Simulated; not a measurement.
**Al₄Ga₄HN₈: geometry relaxation (part 1 of 2)**

Al₄Ga₄HN₈ (defect cell, 17 atoms in the cell), computed with DFT PBE, scalar-relativistic, plane waves, PAW, spin-polarised.

The structure derives from a Materials Project entry. It belongs to a series of runs on one base structure; here: H interstitial, charge +0, atoms relaxed. Figures and captions count atoms from 1; the log counts them from 0 in places.

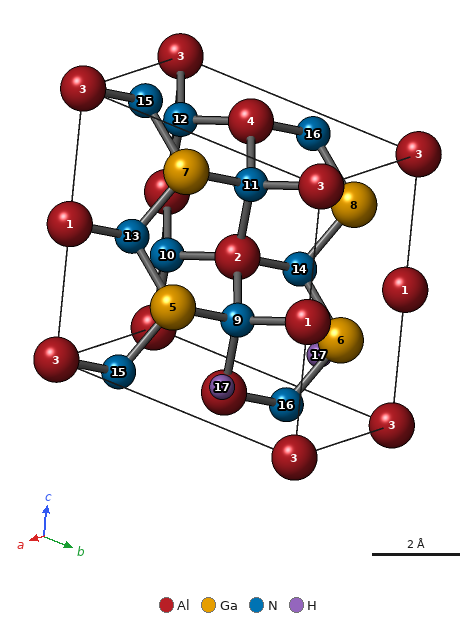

Figure 1. The input geometry (ball-and-stick view of the cell of the calculation, seen slightly off an axis; atoms are numbered from 1 in the order of the input).

**Summary**

| quantity | value |
| --- | --- |
| outcome | converged |
| electrons treated | 105 |
| free energy | −20381.5550 eV |
| Fermi energy | 9.552 eV |
| gap on the k-point mesh | 0.82 eV |
| net moment of the cell | 1.00 μB |
| integrated absolute moment | 1.07 μB |
| final volume | 179.27 Å³ |
| largest force (length of the vector) at the end | 0.015 eV/Å |
| hardware | 4 threads of Intel Xeon (Sapphire Rapids), 16 GiB of memory available, shared host |
| wall time | 12 s (CPU time 45 s) |
| peak memory | 0.65 GiB |

The k-point mesh may be coarse for a cell of this size, so the results may not be converged.

**The input**
```yaml
crystal:
  lattice:
    - [1.5861104019, -2.7472238026, 5.1427755772]
    - [1.5861104019, -2.7472238026, -5.1427755772]
    - [3.1722208039, 5.4944476051, 0.0]
  atoms:
    - { symbol: Al, position: [0.9996476939, 0.0003523061, 0.5] }
    - { symbol: Al, position: [0.4996476939, 0.5003523061, 0.5] }
    - { symbol: Al, position: [0.9996476939, 0.0003523061, 0.0] }
    - { symbol: Al, position: [0.4996476939, 0.5003523061, 0.0] }
    - { symbol: Ga, position: [0.9153021888, 0.4180311446, 0.3333333333] }
    - { symbol: Ga, position: [0.4153021888, 0.9180311446, 0.3333333333] }
    - { symbol: Ga, position: [0.9153021888, 0.4180311446, 0.8333333333] }
    - { symbol: Ga, position: [0.4153021888, 0.9180311446, 0.8333333333] }
    - { symbol: "N", position: [0.7224983811, 0.6108349522, 0.3333333333] }
    - { symbol: "N", position: [0.2224983811, 0.1108349522, 0.3333333333] }
    - { symbol: "N", position: [0.7224983811, 0.6108349522, 0.8333333333] }
    - { symbol: "N", position: [0.2224983811, 0.1108349522, 0.8333333333] }
    - { symbol: "N", position: [0.8140850745, 0.1859149255, 0.5] }
    - { symbol: "N", position: [0.3140850745, 0.6859149255, 0.5] }
    - { symbol: "N", position: [0.8140850745, 0.1859149255, 0.0] }
    - { symbol: "N", position: [0.3140850745, 0.6859149255, 0.0] }
    - { symbol: H, position: [0.9848798437, 0.6745615022, 0.1408922732], spin: 1.0 }
basis:
  ecutwfc: 420
  xc_grid: 2
kpoints:
  mp_grid: { grid: [2, 2, 2], shift: [0.5, 0.5, 0.5] }
hamiltonian:
  xc: pbe
scf:
  occupations: { method: gaussian, width: 0.02 }
output:
  forces: true
  stress: false
  eigenvalues: true
  populations: true
  write_density: true
  write_potential: true
  elf: true
  volumetric_format: npy
magnetization:
  spin_polarized: true
relax:
  adjacent_minimum: "off"
  f_tol: 0.02
  max_steps: 60
```

Launch command:
```bash
dft run input.yaml --threads 4 --pin off --max-ram 8192MiB --backend cpu --events-out ev --progress --plain --runs-dir out
```

**What the program printed**
```
Engine: dft, x86_64-unknown-linux-gnu
Pseudopotentials: kind: paw
Pseudopotential: Al, paw, valence charge 3, recommended cutoff 420 eV (normal), Al.paw
Pseudopotential: Ga, paw, valence charge 13, recommended cutoff 420 eV (normal), Ga.paw
Pseudopotential: N, paw, valence charge 5, recommended cutoff 420 eV (normal), N.paw
Pseudopotential: H, paw, valence charge 1, recommended cutoff 420 eV (normal), H.paw
Functional definition: PBE
  parameter kappa = 0.804
  parameter beta = 0.06672455060314922
  exchange = pbe_x(kappa = kappa, mu = beta*pi^2/3)
  correlation = pbe_c(beta = beta)
Crystal: 17 atoms, lattice volume = 179.273 Å³
Basis set: ecut = 420 eV, 3525 PW (Γ), exchange–correlation on 90×90×90 points (8 copies of the dense FFT grid, shifted against one another)
Bands: 70, of which v1, the nominal top of the filled ones, is band 53 counted from 1 (52 counted from 0)
Symmetry: 1 space group operations
Space group: P1 (ITA 1), of the structure as read, at distance tolerance 5.6e-5 Å
Magnetic group: BNS 1.1 (UNI 1), of the structure as read, at distance tolerance 5.6e-5 Å
k-points: 4 of 8 (time reversal used)
Non-local potential: Al, projectors of the file, l = 0: 2, l = 1: 2, l = 2: 1
Non-local potential: Ga, projectors of the file, l = 0: 2, l = 1: 2, l = 2: 3, l = 3: 1
Non-local potential: N, projectors of the file, l = 0: 2, l = 1: 2, l = 2: 1
Non-local potential: H, projectors of the file, l = 0: 2, l = 1: 1
PAW form: soft (Blöchl's): semilocal exchange-correlation on the pseudo side does not see the compensation charge
PAW one-centre angular grid: Al, 110 points (default); XC on 64 Gauss nodes
PAW one-centre angular grid: Ga, 590 points (default); XC on 64 Gauss nodes
PAW one-centre angular grid: N, 110 points (default); XC on 64 Gauss nodes
PAW one-centre angular grid: H, 110 points (default); XC on 64 Gauss nodes
Initial density: superposition of atomic densities (chi_scale 0.1, normalization cell, long waves kept (reshape's long-wave potential 0.14 eV rms))
Starting moments: Σ|m| = 1 μB on 1 of 17 sites
Initial wavefunctions: pseudopotential atomic-orbital guess
Functional: x = pbe(κ = 0.804, μ = 0.2195149727645171), c = pbe(β = 0.06672455060314922)
SCF iter   1: F=—  HF=-20388.879936 eV  |F-HF|=—  |Δ(HF+E_count)|=         —  Δρ=6.12e-2 (↑6.12e-2 ↓5.73e-2)  dr2=2.60e1  dr2_m=3.40e-2  M=1.000 μB ∫|m|=1.006 μB  β_m=0.30  ethr=3.10e-3  ⟨swp⟩=6.0  Hψ=2184  notcnv=0  defer=7
preconditioner: auto → Resta (q_TF=auto, 2.496 Å⁻¹)  ε∞=4.0  [insulator: Δε(μ)=1.735 eV  Ē_g=16.426 eV  σ=0.020 eV  W_gap=1.00  n_scr=46 (ndim 8)  ℏωp=28.4 eV  f_vac=0.000  D(μ)=0.00/eV (n_scr^D=0)  ε∞_Penn≈4.0]
spin=Collinear: Resta preconditioning applied to the charge; magnetization (m = ρ↑ − ρ↓) channel mixes plain (no charge-response kernel on spin).
SCF iter   2: F=—  HF=-20383.326484 eV  |F-HF|=—  |Δ(HF+E_count)|=    5.55e0  Δρ=3.31e-2 (↑3.31e-2 ↓3.10e-2)  dr2=7.07e0  dr2_m=2.17e-2  M=1.000 μB ∫|m|=1.012 μB  β_m=0.30  ethr=3.10e-3  ⟨swp⟩=2.5  Hψ=1087  notcnv=0  defer=94
SCF iter   3: F=—  HF=-20381.601874 eV  |F-HF|=—  |Δ(HF+E_count)|=    1.72e0  Δρ=1.62e-2 (↑1.53e-2 ↓1.62e-2)  dr2=9.91e-1  dr2_m=1.41e-2  M=1.000 μB ∫|m|=1.017 μB  β_m=0.30  ethr=3.10e-3  ⟨swp⟩=2.6  Hψ=936  notcnv=0  defer=94
SCF iter   4: F=—  HF=-20381.432243 eV  |F-HF|=—  |Δ(HF+E_count)|=   1.70e-1  Δρ=3.55e-3 (↑3.37e-3 ↓3.55e-3)  dr2=3.19e-2  dr2_m=8.72e-3  M=1.000 μB ∫|m|=1.022 μB  β_m=0.30  ethr=9.43e-4  ⟨swp⟩=2.2  Hψ=710  notcnv=0  defer=88
SCF iter   5: F=—  HF=-20381.450886 eV  |F-HF|=—  |Δ(HF+E_count)|=   1.86e-2  Δρ=2.82e-3 (↑2.82e-3 ↓2.74e-3)  dr2=1.40e-2  dr2_m=5.42e-3  M=1.000 μB ∫|m|=1.028 μB  β_m=0.30  ethr=3.04e-5  ⟨swp⟩=2.5  Hψ=823  notcnv=0  defer=88
SCF iter   6: F=—  HF=-20381.464616 eV  |F-HF|=—  |Δ(HF+E_count)|=   1.37e-2  Δρ=1.47e-3 (↑1.41e-3 ↓1.47e-3)  dr2=6.80e-4  dr2_m=3.27e-3  M=1.000 μB ∫|m|=1.034 μB  β_m=0.30  ethr=1.34e-5  ⟨swp⟩=2.2  Hψ=941  notcnv=0  defer=88
SCF iter   7: F=—  HF=-20381.466985 eV  |F-HF|=—  |Δ(HF+E_count)|=   2.37e-3  Δρ=1.16e-3 (↑1.07e-3 ↓1.16e-3)  dr2=2.41e-4  dr2_m=2.00e-3  M=1.000 μB ∫|m|=1.038 μB  β_m=0.30  ethr=6.48e-7  ⟨swp⟩=2.0  Hψ=908  notcnv=0  defer=88
Mixer restart at iter 7: flushing history
spin-set hold released at iteration 7 (site moments contracting): the magnetisation degrees of freedom join the quasi-Newton model from the next iteration; the mixer history was flushed
SCF iter   8: F=—  HF=-20381.468470 eV  |F-HF|=—  |Δ(HF+E_count)|=   1.48e-3  Δρ=9.24e-4 (↑8.29e-4 ↓9.24e-4)  dr2=1.85e-4  dr2_m=1.23e-3  M=1.000 μB ∫|m|=1.042 μB  β_m=0.59  ethr=2.30e-7  ⟨swp⟩=2.0  Hψ=894  notcnv=0  defer=88
SCF iter   9: F=—  HF=-20381.470706 eV  |F-HF|=—  |Δ(HF+E_count)|=   2.24e-3  Δρ=1.06e-4 (↑1.06e-4 ↓9.33e-5)  dr2=2.22e-5  dr2_m=1.23e-5  M=1.000 μB ∫|m|=1.056 μB  β_m=0.79  ethr=1.76e-7  ⟨swp⟩=3.0  Hψ=1015  notcnv=0  defer=88
SCF iter  10: F=—  HF=-20381.470722 eV  |F-HF|=—  |Δ(HF+E_count)|=   1.52e-5  Δρ=3.21e-5 (↑2.65e-5 ↓3.21e-5)  dr2=5.14e-6  dr2_m=2.75e-7  M=1.000 μB ∫|m|=1.057 μB  β_m=0.73  ethr=9.52e-9  ⟨swp⟩=17.5  Hψ=5415  notcnv=0
SCF iter  11: F=-20381.470721 eV  HF=-20381.470721 eV  |F-HF|=3.12e-7  |Δ(HF+E_count)|=   4.72e-7  Δρ=1.42e-5 (↑1.42e-5 ↓1.04e-5)  dr2=6.95e-7  dr2_m=5.78e-8  M=1.000 μB ∫|m|=1.057 μB  ethr=4.89e-9  ⟨swp⟩=9.4  Hψ=3721  notcnv=0
SCF 1 converged in 11 iterations: F = -20381.470721 eV  dr2 = 6.95e-7
  Residual-converged pass: ⟨swp⟩=1.0  Hψ=592  notcnv=0  max |occ|·‖R‖ = 6.9e-9 eV (tolerance 1.0e-8 eV)  dr2=6.95e-7  dr2_m=5.78e-8  dr2_onsite=1.50e-7  max |Δocc| = 4.6e-252
  greatest PAW one-centre occupation: 0.996 electrons in one spin orbital (limit 2), on the Ga atom at site 6 (counted from 0), in its partial waves of l = 2
relax step   1: F+E_penalty+E_count = -20381.47072082 eV  Δ(F+E_penalty+E_count) = +0.000e0 eV  max|allowed force component| = 4.837e-1 eV/Å  Δτ_max = 0.0000 Å  (11 SCF iters, dr2 threshold 1.00e-5 eV, accepted)
Initial density: handed on by an earlier stage of this run
Starting moments: Σ|m| = 1 μB on 1 of 17 sites; this step starts from the density that it was given
Initial wavefunctions: those handed on with the density
iter 1 solved again at ethr=2.47e-5 eV; its pass at ethr=3.10e-3 eV (dr2=2.60e-2 eV) is discarded
SCF iter   1: F=—  HF=-20381.527393 eV  |F-HF|=—  |Δ(HF+E_count)|=         —  Δρ=3.11e-3 (↑2.30e-3 ↓3.11e-3)  dr2=2.62e-2  dr2_m=2.89e-3  M=1.000 μB ∫|m|=1.065 μB  β_m=0.30  ethr=2.47e-5  ⟨swp⟩=1.9  Hψ=1552  notcnv=0  defer=88
preconditioner: auto → Resta (q_TF=auto, 2.496 Å⁻¹)  ε∞=4.3  [insulator: Δε(μ)=0.995 eV  Ē_g=15.550 eV  σ=0.020 eV  W_gap=1.00  n_scr=46 (ndim 8)  ℏωp=28.4 eV  f_vac=0.000  D(μ)=0.00/eV (n_scr^D=0)  ε∞_Penn≈4.3]
spin=Collinear: Resta preconditioning applied to the charge; magnetization (m = ρ↑ − ρ↓) channel mixes plain (no charge-response kernel on spin).
SCF iter   2: F=—  HF=-20381.533110 eV  |F-HF|=—  |Δ(HF+E_count)|=   5.72e-3  Δρ=2.34e-3 (↑1.63e-3 ↓2.34e-3)  dr2=1.35e-2  dr2_m=1.81e-3  M=1.000 μB ∫|m|=1.063 μB  β_m=0.65  ethr=2.47e-5  ⟨swp⟩=2.5  Hψ=696  notcnv=0  defer=88
SCF iter   3: F=—  HF=-20381.543216 eV  |F-HF|=—  |Δ(HF+E_count)|=   1.01e-2  Δρ=4.63e-4 (↑2.96e-4 ↓4.63e-4)  dr2=7.25e-4  dr2_m=8.68e-5  M=1.000 μB ∫|m|=1.061 μB  β_m=0.65  ethr=1.29e-5  ⟨swp⟩=2.5  Hψ=946  notcnv=0  defer=88
SCF iter   4: F=—  HF=-20381.543447 eV  |F-HF|=—  |Δ(HF+E_count)|=   2.31e-4  Δρ=1.67e-4 (↑1.39e-4 ↓1.67e-4)  dr2=9.32e-5  dr2_m=1.50e-5  M=1.000 μB ∫|m|=1.061 μB  β_m=0.73  ethr=6.91e-7  ⟨swp⟩=2.0  Hψ=892  notcnv=0  defer=88
iter 5 did not close the SCF: its close was put off for a magnetic moment that had not settled (scf_convergence_deferred on its scf_iter line)
SCF iter   5: F=-20381.543491 eV  HF=-20381.543491 eV  |F-HF|=7.18e-7  |Δ(HF+E_count)|=   4.36e-5  Δρ=4.23e-5 (↑3.46e-5 ↓4.23e-5)  dr2=7.05e-6  dr2_m=1.15e-6  M=1.000 μB ∫|m|=1.062 μB  β_m=0.80  ethr=1.39e-8  ⟨swp⟩=17.8  Hψ=5333  notcnv=0
SCF iter   6: F=-20381.543494 eV  HF=-20381.543494 eV  |F-HF|=6.65e-7  |Δ(HF+E_count)|=   3.88e-6  Δρ=1.37e-5 (↑1.37e-5 ↓1.22e-5)  dr2=9.62e-7  dr2_m=4.48e-8  M=1.000 μB ∫|m|=1.062 μB  ethr=6.71e-9  ⟨swp⟩=8.0  Hψ=3703  notcnv=0
SCF 2 converged in 6 iterations: F = -20381.543494 eV  dr2 = 9.62e-7
relax step   2: F+E_penalty+E_count = -20381.54349382 eV  Δ(F+E_penalty+E_count) = -7.277e-2 eV  max|allowed force component| = 2.197e-1 eV/Å  Δτ_max = 0.1433 Å  (6 SCF iters, dr2 threshold 1.46e-5 eV, accepted)
SCF iter   1: F=—  HF=-20381.553923 eV  |F-HF|=—  |Δ(HF+E_count)|=         —  Δρ=9.95e-4 (↑7.83e-4 ↓9.95e-4)  dr2=4.27e-3  dr2_m=2.35e-4  M=1.000 μB ∫|m|=1.063 μB  β_m=0.30  ethr=2.00e-5  ⟨swp⟩=3.0  Hψ=1234  notcnv=0  defer=89
preconditioner: auto → Resta (q_TF=auto, 2.496 Å⁻¹)  ε∞=4.3  [insulator: Δε(μ)=0.848 eV  Ē_g=15.542 eV  σ=0.020 eV  W_gap=1.00  n_scr=46 (ndim 8)  ℏωp=28.4 eV  f_vac=0.000  D(μ)=0.00/eV (n_scr^D=0)  ε∞_Penn≈4.3]
spin=Collinear: Resta preconditioning applied to the charge; magnetization (m = ρ↑ − ρ↓) channel mixes plain (no charge-response kernel on spin).
SCF iter   2: F=—  HF=-20381.553859 eV  |F-HF|=—  |Δ(HF+E_count)|=   6.34e-5  Δρ=7.14e-4 (↑5.52e-4 ↓7.14e-4)  dr2=1.96e-3  dr2_m=1.43e-4  M=1.000 μB ∫|m|=1.063 μB  β_m=0.62  ethr=4.06e-6  ⟨swp⟩=1.5  Hψ=652  notcnv=0  defer=89
SCF iter   3: F=—  HF=-20381.554217 eV  |F-HF|=—  |Δ(HF+E_count)|=   3.58e-4  Δρ=1.77e-4 (↑8.89e-5 ↓1.77e-4)  dr2=8.57e-5  dr2_m=1.13e-5  M=1.000 μB ∫|m|=1.063 μB  β_m=0.62  ethr=1.87e-6  ⟨swp⟩=2.0  Hψ=673  notcnv=0  defer=89
SCF iter   4: F=—  HF=-20381.554246 eV  |F-HF|=—  |Δ(HF+E_count)|=   2.87e-5  Δρ=6.35e-5 (↑4.42e-5 ↓6.35e-5)  dr2=1.18e-5  dr2_m=2.37e-6  M=1.000 μB ∫|m|=1.063 μB  β_m=0.77  ethr=8.16e-8  ⟨swp⟩=2.4  Hψ=867  notcnv=0  defer=89
iter 5 did not close the SCF: its close was put off for a magnetic moment that had not settled (scf_convergence_deferred on its scf_iter line)
SCF iter   5: F=-20381.554254 eV  HF=-20381.554254 eV  |F-HF|=7.21e-7  |Δ(HF+E_count)|=   8.53e-6  Δρ=1.44e-5 (↑1.44e-5 ↓1.30e-5)  dr2=7.85e-7  dr2_m=9.67e-8  M=1.000 μB ∫|m|=1.063 μB  β_m=0.69  ethr=2.87e-9  ⟨swp⟩=15.8  Hψ=4949  notcnv=0
SCF iter   6: F=-20381.554254 eV  HF=-20381.554254 eV  |F-HF|=2.59e-9  |Δ(HF+E_count)|=   1.30e-8  Δρ=5.44e-6 (↑5.07e-6 ↓5.44e-6)  dr2=1.08e-7  dr2_m=1.40e-8  M=1.000 μB ∫|m|=1.063 μB  ethr=7.48e-10  ⟨swp⟩=6.6  Hψ=3422  notcnv=0
SCF 3 converged in 6 iterations: F = -20381.554254 eV  dr2 = 1.08e-7
  greatest PAW one-centre occupation: 0.996 electrons in one spin orbital (limit 2), on the Ga atom at site 4 (counted from 0), in its partial waves of l = 2
relax step   3: F+E_penalty+E_count = -20381.55425433 eV  Δ(F+E_penalty+E_count) = -1.076e-2 eV  max|allowed force component| = 5.307e-2 eV/Å  Δτ_max = 0.0350 Å  (6 SCF iters, dr2 threshold 3.02e-6 eV, accepted)
SCF iter   1: F=—  HF=-20381.555080 eV  |F-HF|=—  |Δ(HF+E_count)|=         —  Δρ=4.46e-4 (↑4.00e-4 ↓4.46e-4)  dr2=6.56e-4  dr2_m=2.27e-5  M=1.000 μB ∫|m|=1.063 μB  β_m=0.30  ethr=5.86e-6  ⟨swp⟩=2.1  Hψ=1184  notcnv=0  defer=89
preconditioner: auto → Resta (q_TF=auto, 2.496 Å⁻¹)  ε∞=4.3  [insulator: Δε(μ)=0.823 eV  Ē_g=15.543 eV  σ=0.020 eV  W_gap=1.00  n_scr=46 (ndim 8)  ℏωp=28.4 eV  f_vac=0.000  D(μ)=0.00/eV (n_scr^D=0)  ε∞_Penn≈4.3]
spin=Collinear: Resta preconditioning applied to the charge; magnetization (m = ρ↑ − ρ↓) channel mixes plain (no charge-response kernel on spin).
SCF iter   2: F=—  HF=-20381.555019 eV  |F-HF|=—  |Δ(HF+E_count)|=   6.16e-5  Δρ=3.05e-4 (↑2.79e-4 ↓3.05e-4)  dr2=3.03e-4  dr2_m=1.32e-5  M=1.000 μB ∫|m|=1.063 μB  β_m=0.59  ethr=6.25e-7  ⟨swp⟩=1.0  Hψ=648  notcnv=0  defer=89
SCF iter   3: F=—  HF=-20381.555011 eV  |F-HF|=—  |Δ(HF+E_count)|=   7.49e-6  Δρ=7.52e-5 (↑4.70e-5 ↓7.52e-5)  dr2=1.84e-5  dr2_m=1.28e-6  M=1.000 μB ∫|m|=1.063 μB  β_m=0.61  ethr=2.88e-7  ⟨swp⟩=2.1  Hψ=828  notcnv=0  defer=89
SCF iter   4: F=—  HF=-20381.555045 eV  |F-HF|=—  |Δ(HF+E_count)|=   3.40e-5  Δρ=2.29e-5 (↑1.98e-5 ↓2.29e-5)  dr2=1.92e-6  dr2_m=2.00e-7  M=1.000 μB ∫|m|=1.063 μB  β_m=0.80  ethr=1.75e-8  ⟨swp⟩=2.1  Hψ=775  notcnv=0  defer=89
SCF iter   5: F=—  HF=-20381.555046 eV  |F-HF|=—  |Δ(HF+E_count)|=   8.12e-7  Δρ=4.78e-6 (↑4.41e-6 ↓4.78e-6)  dr2=1.05e-7  dr2_m=6.30e-9  M=1.000 μB ∫|m|=1.063 μB  β_m=0.73  ethr=1.82e-9  ⟨swp⟩=2.0  Hψ=885  notcnv=0  defer=89
iter 6 did not close the SCF: its close was put off for a magnetic moment that had not settled (scf_convergence_deferred on its scf_iter line)
SCF iter   6: F=-20381.555046 eV  HF=-20381.555046 eV  |F-HF|=1.62e-9  |Δ(HF+E_count)|=   1.31e-8  Δρ=2.05e-6 (↑1.74e-6 ↓2.05e-6)  dr2=1.48e-8  dr2_m=1.76e-9  M=1.000 μB ∫|m|=1.063 μB  β_m=0.76  ethr=9.52e-11  ⟨swp⟩=12.9  Hψ=3579  notcnv=0
SCF iter   7: F=-20381.555046 eV  HF=-20381.555046 eV  |F-HF|=7.86e-10  |Δ(HF+E_count)|=   8.42e-9  Δρ=6.35e-7 (↑6.00e-7 ↓6.35e-7)  dr2=1.57e-9  dr2_m=2.11e-10  M=1.000 μB ∫|m|=1.063 μB  ethr=1.41e-11  ⟨swp⟩=4.0  Hψ=2737  notcnv=0
SCF 4 converged in 7 iterations: F = -20381.555046 eV  dr2 = 1.57e-9
relax step   4: F+E_penalty+E_count = -20381.55504624 eV  Δ(F+E_penalty+E_count) = -7.919e-4 eV  max|allowed force component| = 1.518e-2 eV/Å  Δτ_max = 0.0096 Å  (7 SCF iters, accepted)
```

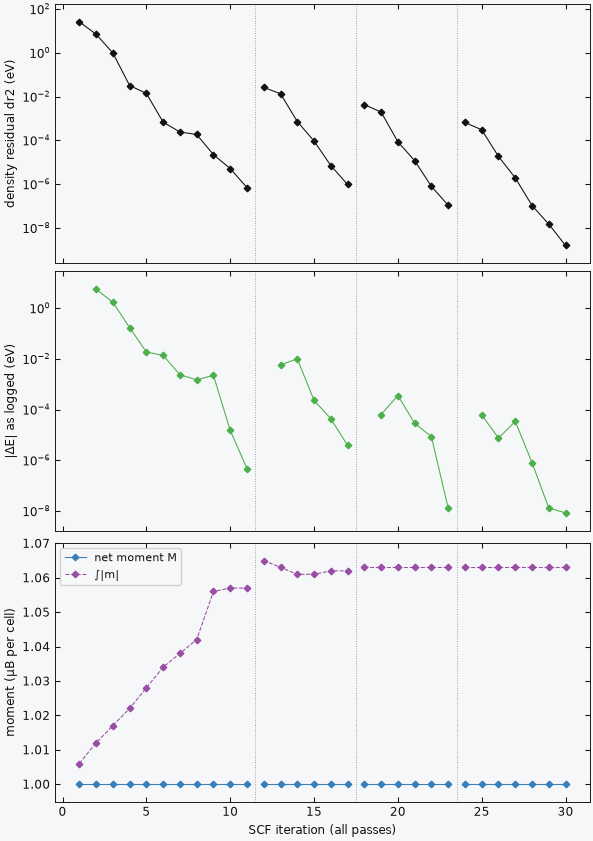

Figure 2. Convergence of the self-consistent field: density residual dr2, size of the energy change and magnetic moment against the SCF iteration. The dotted lines part the SCF passes of the relaxation: geometry steps, rejected trials and re-solves on a re-selected basis. The passes take 11, 6, 6 and 7 iterations. The net moment stays at 1.0 μB per cell.

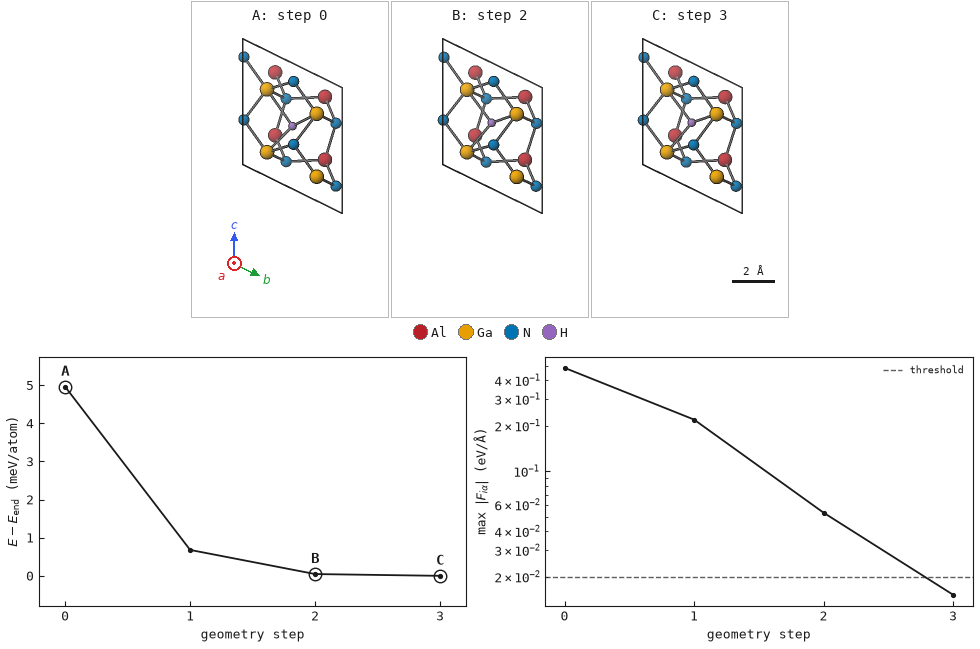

Figure 3. Frames of the relaxation (ball-and-stick view of the cell of the calculation (origin shifted), along the a axis) above the curves, on which the letters mark them (the first geometry is step 0 here and step 1 in the log).

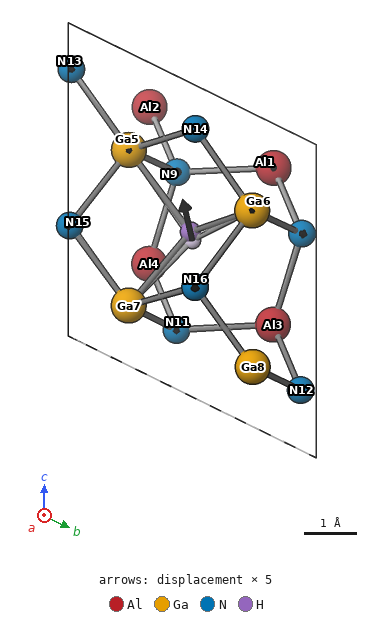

Figure 4. Start (faint) and end (solid) with the displacements as black arrows, magnified 5 times (ball-and-stick view of the cell of the calculation (origin shifted), along the a axis). Over 3 geometry steps the energy falls by 5.0 meV per atom. The largest force component goes from 0.48 to 0.015 eV/Å. H17 moves most: 0.18 Å. Largest moves by element: H 0.18 Å, N 0.03 Å, Ga 0.02 Å, Al 0.02 Å. The cell doesn't change. Among the contacts that change: Ga5–H17 2.179 → 2.006 Å, Ga6–H17 2.092 → 2.006 Å, Ga7–H17 1.945 → 2.012 Å, Ga5–N9 1.983 → 2.008 Å. Among the angles that change: Ga5–H17–Ga6 95.9° → 103.7°, N11–Ga7–H17 60.4° → 65.5°, N14–Ga6–H17 78.6° → 74.4°. (Atoms are counted from 1 in the order of the input.)
